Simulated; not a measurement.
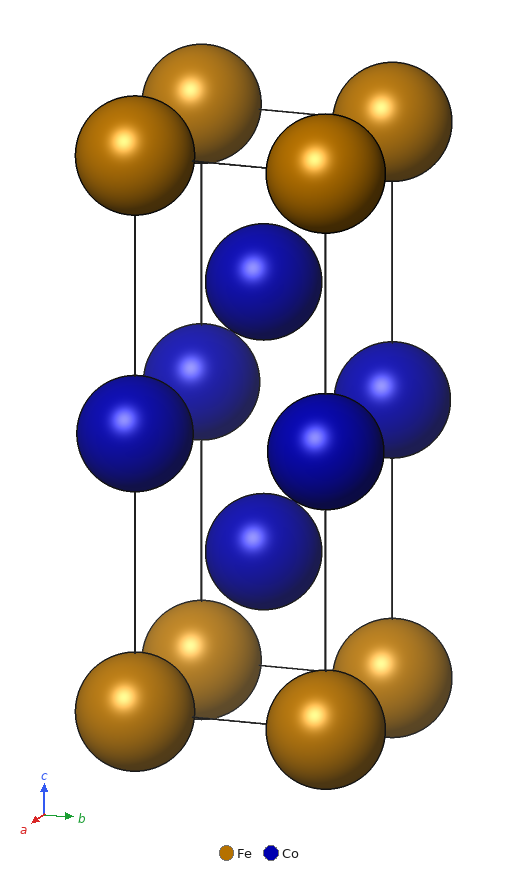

The crystal in a spheres-only representation, seen slightly off an axis. The simulation cell is drawn as a box.

```
CELL_PARAMETERS angstrom
2.49775 0.00000 0.00000
0.00000 2.49775 0.00000
0.00000 0.00000 7.14315
ATOMIC_POSITIONS crystal
Fe 0.00000 0.00000 0.00000
Co 0.50000 0.50000 0.74254
Co 0.00000 0.00000 0.50000
Co 0.50000 0.50000 0.25746
```

Calculation details: DFT PBE, scalar-relativistic, plane waves, PAW; a basis cut at 420 eV, a 16×16×6 sampling of the Brillouin zone, Gaussian smearing of 0.1 eV, collinear spins. The state is ferromagnetic.

How charged are the atoms, by the Bader scheme?

Fe +0.15 e; Co -0.07 to 0.00 e. Little charge moves, as in a metallic or covalent solid.

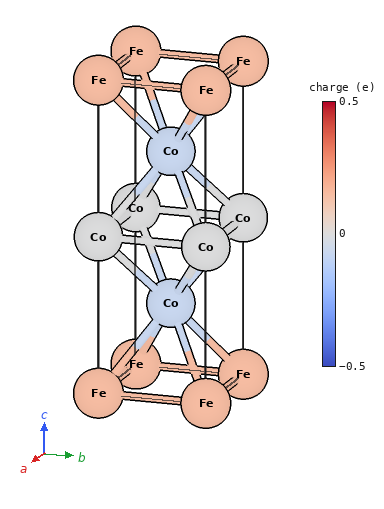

The atoms coloured by those charges.

The cell started as a structure listed in the Materials Project. Earlier steps of the study may have refined or changed the cell and positions. It was run through an electronic-structure code as a DFT input.

Run time: a run of the calculation behind this (4 atoms in its input, 2 SCF iterations) took 2.4 min on one thread of Arm Neoverse V2. The command was `dft run input.yaml --threads 1 --pin off --max-ram 2560MiB --backend cpu --events-out ev --progress --plain --runs-dir out`. The host was shared, and the program was a development build.
